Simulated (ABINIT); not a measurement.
Te: geometry relaxation (part 1 of 3)

The run: geometry relaxation of Te (R-3m, 1 atom in the cell). Method and program: Kohn-Sham DFT of a periodic cell, LDA, PseudoDojo NC SR LDA v0.4.1 standard, no spin polarisation (ABINIT 10.8.3).

The structure derives from a Materials Project entry.

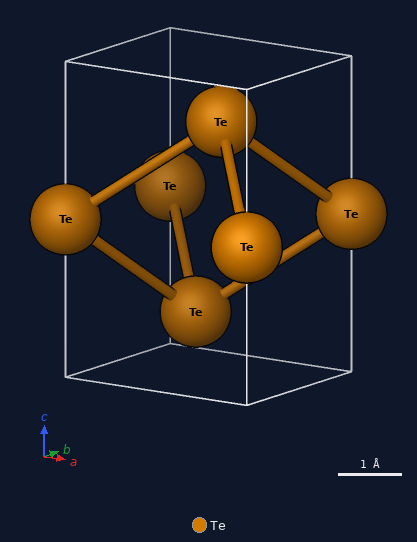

Fig. 1: The structure as given in the input (ball-and-stick view of the cell 3 times as large as that of the calculation, set on its symmetry axes, seen slightly off an axis). An atom can appear more than once, as a periodic image.

Summary

```tsv
quantity	value
outcome	converged
space group (tolerance 0.01 Å)	R-3m (166)
electrons treated	16
free energy	−2847.1300 eV
gap on the k-point mesh	none (metallic)
pressure	0.00 GPa
final volume	30.52 Å³
largest force (length of the vector) at the end	under 0.001 eV/Å
final cell	a = 3.130 Å, b = 3.130 Å, c = 3.130 Å, α = 93.03°, β = 93.03°, γ = 93.03°
hardware	4 threads of Intel Xeon (Sapphire Rapids), 32 GiB of memory available, shared host
wall time	75 s (CPU time 5 min)
peak memory	0.32 GiB
```

Input file
```
# Pseudopotentials
pp_dirpath "./"
pseudos "Te.upf"

# Structure
acell 5.9605561406 5.9605561406 5.9605561406
rprim
     0.7310605881     0.4220780273     0.5360975242
    -0.7310605881     0.4220780273     0.5360975242
     0.0000000000    -0.8441560546     0.5360975242
ntypat 1
znucl 52
natom 1
typat 1
chkprim 0
chksymtnons 0
tolsym 1.0e-6
xred
            1/2            1/2            1/2

# Plane-wave basis
ecut 40.0
ecutsm 0.5

# k points
kptopt 1
ngkpt 7 7 7
nshiftk 1
shiftk 0.0 0.0 0.0

# Exchange and correlation
ixc 7

# Bands and occupations
nband 12
occopt 3
tsmear 0.05 eV

# SCF cycle
nstep 80
tolvrs 1.0e-12

# Output
iomode 3
prteig 0
prtebands 0
prtwf 0
prtden 0

# Relaxation
ionmov 2
optcell 2
ntime 50
tolmxf 2.0e-5
dilatmx 1.08
```

Run as:
```bash
mpirun --bind-to none -np 4 abinit run.abi > log 2>&1
```

Output
```
.Version 10.8.3 of ABINIT
 Symmetries : space group R-3 m (#166); Bravais hR (rhombohedral)
================================================================================
 Values of the parameters that define the memory need of the present run
     intxc =       0    ionmov =       2      iscf =       7    lmnmax =       6
     lnmax =       6     mgfft =      40  mpssoang =       3    mqgrid =    3001
     natom =       1  nloc_mem =       1    nspden =       1   nspinor =       1
    nsppol =       1      nsym =      12    n1xccc =    2501    ntypat =       1
    occopt =       3   xclevel =       1
       mpw =        3238          nfft =       64000          nkpt =          44
================================================================================
================================================================================

--------------------------------------------------------------------------------
------------- Echo of variables that govern the present computation ------------
--------------------------------------------------------------------------------
 -outvars: echo values of preprocessed input variables --------
            acell      5.9605561406E+00  5.9605561406E+00  5.9605561406E+00 Bohr
              amu      1.27600000E+02
          chkprim           0
      chksymtnons           0
          dilatmx      1.08000000E+00
             ecut      4.00000000E+01 Hartree
           ecutsm      5.00000000E-01 Hartree
           ionmov           2
              ixc           7
         kptrlatt        7    0    0      0    7    0      0    0    7
          kptrlen      4.17238930E+01
            natom           1
            nband          12
            ngfft          40      40      40
             nkpt          44
            nstep          80
             nsym          12
            ntime          50
           ntypat           1
           occopt           3
          optcell           2
           prtden           0
        prtebands           0
           prteig           0
            prtwf           0
            rprim      7.3106058810E-01  4.2207802730E-01  5.3609752420E-01
                      -7.3106058810E-01  4.2207802730E-01  5.3609752420E-01
                       0.0000000000E+00 -8.4415605460E-01  5.3609752420E-01
          spgroup         166
           tolmxf      2.00000000E-05
           tolsym      1.00000000E-06
           tolvrs      1.00000000E-12
           tsmear      1.83746611E-03 Hartree
            typat      1
           xangst      0.0000000000E+00  0.0000000000E+00  2.5364305542E+00
            xcart      0.0000000000E+00  0.0000000000E+00  4.7931590847E+00
             xred      5.0000000000E-01  5.0000000000E-01  5.0000000000E-01
            znucl       52.00000

================================================================================

 chkinp: Checking input parameters for consistency.

================================================================================
== DATASET  1 ==================================================================

--- !DatasetInfo
iteration_state: {dtset: 1, }
dimensions: {natom: 1, nkpt: 44, mband: 12, nsppol: 1, nspinor: 1, nspden: 1, mpw: 3238, }
cutoff_energies: {ecut:  40.0, pawecutdg:  -1.0, }
electrons: {nelect:   1.60000000E+01, charge:   0.00000000E+00, occopt:   3.00000000E+00, tsmear:   1.83746611E-03, }
meta: {optdriver: 0, ionmov: 2, optcell: 2, iscf: 7, paral_kgb: 0, }
...

 Exchange-correlation functional for the present dataset will be:
  LDA: Perdew-Wang 92 LSD fit to Ceperley-Alder data - ixc=7
  J.P.Perdew and Y.Wang, PRB 45, 13244 (1992)

 Real(R)+Recip(G) space primitive vectors, cartesian coordinates (Bohr,Bohr^-1):
 R(1)=  4.3575277  2.5158198  3.1954394  G(1)=  0.1147440  0.0662475  0.1043153
 R(2)= -4.3575277  2.5158198  3.1954394  G(2)= -0.1147440  0.0662475  0.1043153
 R(3)=  0.0000000 -5.0316396  3.1954394  G(3)=  0.0000000 -0.1324949  0.1043153
 Unit cell volume ucvol=  2.1018490E+02 bohr^3
 Angles (23,13,12)=  9.39507615E+01  9.39507615E+01  9.39507615E+01 degrees

 getcut: wavevector=  0.0000  0.0000  0.0000  ngfft=  40  40  40
         ecut(hartree)=     46.656   => boxcut(ratio)=   2.18335

--- Pseudopotential description ------------------------------------------------
- pspini: atom type   1  psp file is ./Te.upf
  52.00000  16.00000  180309                  znucl, zion, pspdat
12 -1012 2 -1 1278                            pspcod,pspxc,lmax,lloc,mmax
     nproj     2     2     2

   5.78483132E+02                                ecore*ucvol(ha*bohr**3)
--------------------------------------------------------------------------------

================================================================================

=== [ionmov= 2] Broyden-Fletcher-Goldfarb-Shanno method (forces)
================================================================================

--- Iteration: ( 1/50) Internal Cycle: (1/1)
--------------------------------------------------------------------------------

---SELF-CONSISTENT-FIELD CONVERGENCE--------------------------------------------

--- !BeginCycle
iteration_state: {dtset: 1, itime: 1, icycle: 1, }
solver: {iscf: 7, nstep: 80, nline: 4, wfoptalg: 0, }
tolerances: {tolvrs: 1.00E-12, }
...

     iter   Etot(hartree)      deltaE(h)  residm     vres2
 ETOT  1  -104.60040854587    -1.046E+02 1.332E-01 2.500E-01
 ETOT  2  -104.62980273657    -2.939E-02 5.036E-03 7.829E-01
 ETOT  3  -104.62989900450    -9.627E-05 1.162E-03 2.476E-01
 ETOT  4  -104.62994229774    -4.329E-05 6.750E-04 1.802E-04
 ETOT  5  -104.62994234202    -4.428E-08 3.318E-04 1.271E-06
 ETOT  6  -104.62994234209    -6.976E-11 1.789E-04 1.669E-07
 ETOT  7  -104.62994234211    -1.927E-11 1.453E-04 1.837E-08
 ETOT  8  -104.62994234211    -5.144E-12 5.526E-05 2.013E-12
 ETOT  9  -104.62994234211     3.268E-13 5.655E-05 3.112E-13

 At SCF step    9       vres2   =  3.11E-13 < tolvrs=  1.00E-12 =>converged.

 Cartesian components of stress tensor (hartree/bohr^3)
  sigma(1 1)=  5.56172750E-05  sigma(3 2)=  0.00000000E+00
  sigma(2 2)=  5.56172771E-05  sigma(3 1)=  0.00000000E+00
  sigma(3 3)=  2.69073359E-05  sigma(2 1)=  0.00000000E+00

--- !ResultsGS
iteration_state: {dtset: 1, itime: 1, icycle: 1, }
comment   : Summary of ground state results
lattice_vectors:
- [  4.3575277,   2.5158198,   3.1954394, ]
- [ -4.3575277,   2.5158198,   3.1954394, ]
- [  0.0000000,  -5.0316396,   3.1954394, ]
lattice_lengths: [   5.96056,    5.96056,    5.96056, ]
lattice_angles: [ 93.951,  93.951,  93.951, ] # degrees, (23, 13, 12)
lattice_volume:   2.1018490E+02
convergence: {deltae:  3.268E-13, res2:  3.112E-13, residm:  5.655E-05, diffor: null, }
etotal    :  -1.04629942E+02
entropy   :   0.00000000E+00
fermie    :   2.05080184E-01
cartesian_stress_tensor: # hartree/bohr^3
- [  5.56172750E-05,   0.00000000E+00,   0.00000000E+00, ]
- [  0.00000000E+00,   5.56172771E-05,   0.00000000E+00, ]
- [  0.00000000E+00,   0.00000000E+00,   2.69073359E-05, ]
pressure_GPa:  -1.3548E+00
xred      :
- [  5.0000E-01,   5.0000E-01,   5.0000E-01, Te]
cartesian_forces: # hartree/bohr
- [ -0.00000000E+00,  -0.00000000E+00,  -0.00000000E+00, ]
force_length_stats: {min:   0.00000000E+00, max:   0.00000000E+00, mean:   0.00000000E+00, }
...

 Integrated electronic density in atomic spheres:
 ------------------------------------------------
 Atom  Sphere_radius  Integrated_density
    1        2.00000         11.92746554

---OUTPUT-----------------------------------------------------------------------

 Cartesian coordinates (xcart) [bohr]
  0.00000000000000E+00  0.00000000000000E+00  4.79315908474615E+00
 Reduced coordinates (xred)
  5.00000000000000E-01  5.00000000000000E-01  5.00000000000000E-01
 Cartesian forces (fcart) [Ha/bohr]; max,rms= 0.00000E+00 0.00000E+00 (free atoms)
 -0.00000000000000E+00 -0.00000000000000E+00 -0.00000000000000E+00
 Gradient of E wrt nuclear positions in reduced coordinates (gred)
  0.00000000000000E+00  0.00000000000000E+00 -0.00000000000000E+00
 Scale of Primitive Cell (acell) [bohr]
  5.96055614060000E+00  5.96055614060000E+00  5.96055614060000E+00
 Real space primitive translations (rprimd) [bohr]
  4.35752767755010E+00  2.51581977743535E+00  3.19543938983077E+00
 -4.35752767755010E+00  2.51581977743535E+00  3.19543938983077E+00
  0.00000000000000E+00 -5.03163955487070E+00  3.19543938983077E+00
 Unitary Cell Volume (ucvol) [Bohr^3]=  2.10184901695741E+02
 Angles (23,13,12)= [degrees]
  9.39507614578088E+01  9.39507614578088E+01  9.39507614625079E+01
 Lengths [Bohr]
  5.96055614076674E+00  5.96055614076674E+00  5.96055614051419E+00
 Stress tensor in cartesian coordinates (strten) [Ha/bohr^3]
  5.56172749985630E-05  0.00000000000000E+00  0.00000000000000E+00
  0.00000000000000E+00  5.56172770835583E-05  0.00000000000000E+00
  0.00000000000000E+00  0.00000000000000E+00  2.69073359272856E-05
 Total energy (etotal) [Ha]= -1.04629942342110E+02

--- Iteration: ( 2/50) Internal Cycle: (1/1)
--------------------------------------------------------------------------------

---SELF-CONSISTENT-FIELD CONVERGENCE--------------------------------------------

--- !BeginCycle
iteration_state: {dtset: 1, itime: 2, icycle: 1, }
solver: {iscf: 7, nstep: 80, nline: 4, wfoptalg: 0, }
tolerances: {tolvrs: 1.00E-12, }
...

     iter   Etot(hartree)      deltaE(h)  residm     vres2
 ETOT  1  -104.62980764994    -1.046E+02 1.988E-03 2.320E+00
 ETOT  2  -104.62997832584    -1.707E-04 4.223E-03 4.540E-02
 ETOT  3  -104.62998191734    -3.591E-06 1.156E-02 5.410E-03
 ETOT  4  -104.62998224662    -3.293E-07 6.806E-03 1.435E-04
 ETOT  5  -104.62998225716    -1.054E-08 1.237E-02 1.172E-06
 ETOT  6  -104.62998225721    -4.654E-11 7.400E-03 9.587E-09
 ETOT  7  -104.62998225721     7.532E-13 1.261E-02 9.806E-11
 ETOT  8  -104.62998225721    -1.180E-12 7.265E-03 8.411E-13

 At SCF step    8       vres2   =  8.41E-13 < tolvrs=  1.00E-12 =>converged.

 Cartesian components of stress tensor (hartree/bohr^3)
  sigma(1 1)=  4.69681404E-05  sigma(3 2)=  0.00000000E+00
  sigma(2 2)=  4.69681425E-05  sigma(3 1)=  0.00000000E+00
  sigma(3 3)=  1.99404624E-05  sigma(2 1)=  0.00000000E+00

--- !ResultsGS
iteration_state: {dtset: 1, itime: 2, icycle: 1, }
comment   : Summary of ground state results
lattice_vectors:
- [  4.3502571,   2.5116221,   3.1928600, ]
- [ -4.3502571,   2.5116221,   3.1928600, ]
- [  0.0000000,  -5.0232442,   3.1928600, ]
lattice_lengths: [   5.95209,    5.95209,    5.95209, ]
lattice_angles: [ 93.920,  93.920,  93.920, ] # degrees, (23, 13, 12)
lattice_volume:   2.0931499E+02
convergence: {deltae: -1.180E-12, res2:  8.411E-13, residm:  7.265E-03, diffor: null, }
etotal    :  -1.04629982E+02
entropy   :   0.00000000E+00
fermie    :   2.06948712E-01
cartesian_stress_tensor: # hartree/bohr^3
- [  4.69681404E-05,   0.00000000E+00,   0.00000000E+00, ]
- [  0.00000000E+00,   4.69681425E-05,   0.00000000E+00, ]
- [  0.00000000E+00,   0.00000000E+00,   1.99404624E-05, ]
pressure_GPa:  -1.1168E+00
xred      :
- [  5.0000E-01,   5.0000E-01,   5.0000E-01, Te]
cartesian_forces: # hartree/bohr
- [ -0.00000000E+00,  -0.00000000E+00,  -0.00000000E+00, ]
force_length_stats: {min:   0.00000000E+00, max:   0.00000000E+00, mean:   0.00000000E+00, }
...

 Integrated electronic density in atomic spheres:
 ------------------------------------------------
 Atom  Sphere_radius  Integrated_density
    1        2.00000         11.92828938

---OUTPUT-----------------------------------------------------------------------

 Cartesian coordinates (xcart) [bohr]
  0.00000000000000E+00  4.44089209850063E-16  4.78928995049676E+00
 Reduced coordinates (xred)
  5.00000000000000E-01  5.00000000000000E-01  5.00000000000000E-01
 Cartesian forces (fcart) [Ha/bohr]; max,rms= 0.00000E+00 0.00000E+00 (free atoms)
 -0.00000000000000E+00 -0.00000000000000E+00 -0.00000000000000E+00
 Gradient of E wrt nuclear positions in reduced coordinates (gred)
  0.00000000000000E+00  0.00000000000000E+00 -0.00000000000000E+00
 Scale of Primitive Cell (acell) [bohr]
  5.95208675896880E+00  5.95208675896880E+00  5.95208675871674E+00
 Real space primitive translations (rprimd) [bohr]
  4.35025706295913E+00  2.51162208614441E+00  3.19285996699784E+00
 -4.35025706295913E+00  2.51162208614441E+00  3.19285996699784E+00
  0.00000000000000E+00 -5.02324417228883E+00  3.19285996699784E+00
 Unitary Cell Volume (ucvol) [Bohr^3]=  2.09314992373688E+02
 Angles (23,13,12)= [degrees]
  9.39203208749385E+01  9.39203208749385E+01  9.39203208796364E+01
 Lengths [Bohr]
  5.95208675896880E+00  5.95208675896880E+00  5.95208675871674E+00
 Stress tensor in cartesian coordinates (strten) [Ha/bohr^3]
  4.69681403937744E-05  0.00000000000000E+00  0.00000000000000E+00
  0.00000000000000E+00  4.69681424946997E-05  0.00000000000000E+00
  0.00000000000000E+00  0.00000000000000E+00  1.99404623633815E-05
 Total energy (etotal) [Ha]= -1.04629982257210E+02

 Difference of energy with previous step (new-old):
           Absolute (Ha)=-3.99151E-05
           Relative     =-3.81488E-07

--- Iteration: ( 3/50) Internal Cycle: (1/1)
--------------------------------------------------------------------------------

---SELF-CONSISTENT-FIELD CONVERGENCE--------------------------------------------

--- !BeginCycle
iteration_state: {dtset: 1, itime: 3, icycle: 1, }
solver: {iscf: 7, nstep: 80, nline: 4, wfoptalg: 0, }
tolerances: {tolvrs: 1.00E-12, }
...
```
